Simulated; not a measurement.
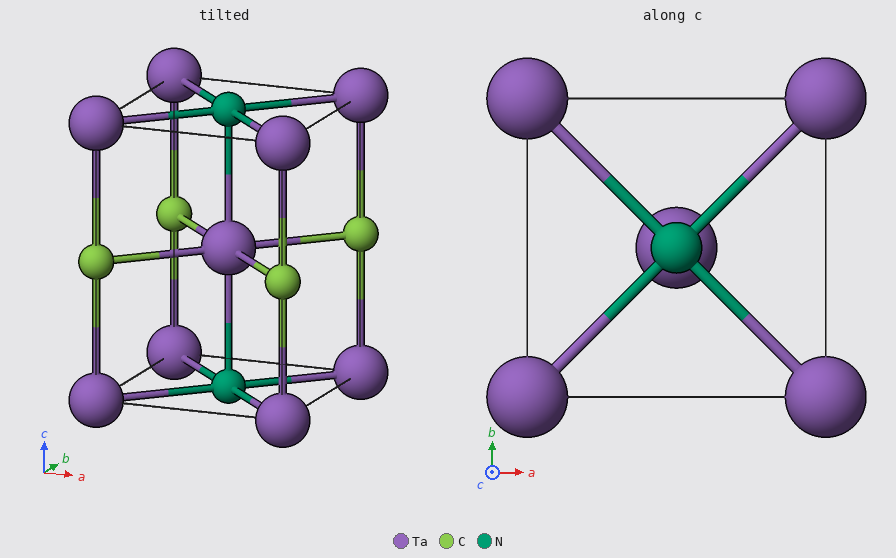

A ball-and-stick rendering, viewed slightly off an axis and along the c axis. The conventional unit cell is outlined; an atom on or near a face, edge or corner is repeated at each equivalent position. Cell: a = 3.14 Å, b = 3.14 Å, c = 4.45 Å, α = 90.00°, β = 90.00°, γ = 90.00°.

The structure comes from a structure listed in the Materials Project. Earlier steps of the study may have refined or changed the cell and positions. It went into a calculation with the program.

**What is this?**

The formula is Ta2CN. It is primitive tetragonal, space group P4/mmm (No. 123). One cell contains 2 Ta, 1 C, 1 N, 4 atoms in all. Each C atom is coordinated by six Ta in an octahedral arrangement at about 2.2 Å. N is coordinated by six Ta in an octahedral arrangement at about 2.2 Å. Ta takes two kinds of site: 1a with four N and two C in an octahedral arrangement (about 2.2 Å to N, 2.2 Å to C); 1d with four C and two N in an octahedral arrangement (about 2.2 Å to C, 2.2 Å to N). Some metal-metal contacts may not be counted. The bonds build a three-dimensional framework.

Run with DFT PBE, scalar-relativistic, plane waves, PAW and these settings: wavefunction cutoff 420 eV, k-points on a 14×14×10 grid, Gaussian smearing of 0.1 eV, no spin polarisation.

**Does it come out as a metal, or with a gap?**

No gap: in this calculation bands cross the Fermi level.

**What does a Bader analysis give?**

Ta +1.90 e; C -1.98 e; N -1.82 e.

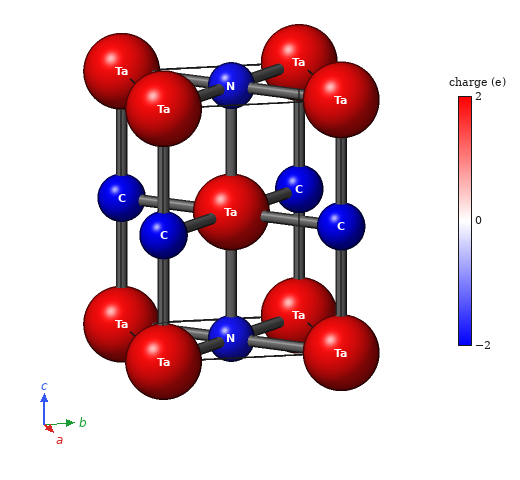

The atoms coloured by those charges. The run's cell of 4 atoms is drawn.

**Is this the optimised geometry for these settings?**

Yes. All forces vanish to within 0.01 eV/Å. The pressure is 0.0 GPa, close to zero.

Timing: the PBE single point behind this (4 atoms in its input) needed 1.7 min (wall time) on one thread of Intel Xeon Platinum 8259CL (Skylake/Cascade Lake). Command: `dft run input.yaml --threads 1 --pin off --max-ram 2560MiB --backend cpu --events-out ev --progress --plain --runs-dir out`. The host was shared, and the program was a development build.
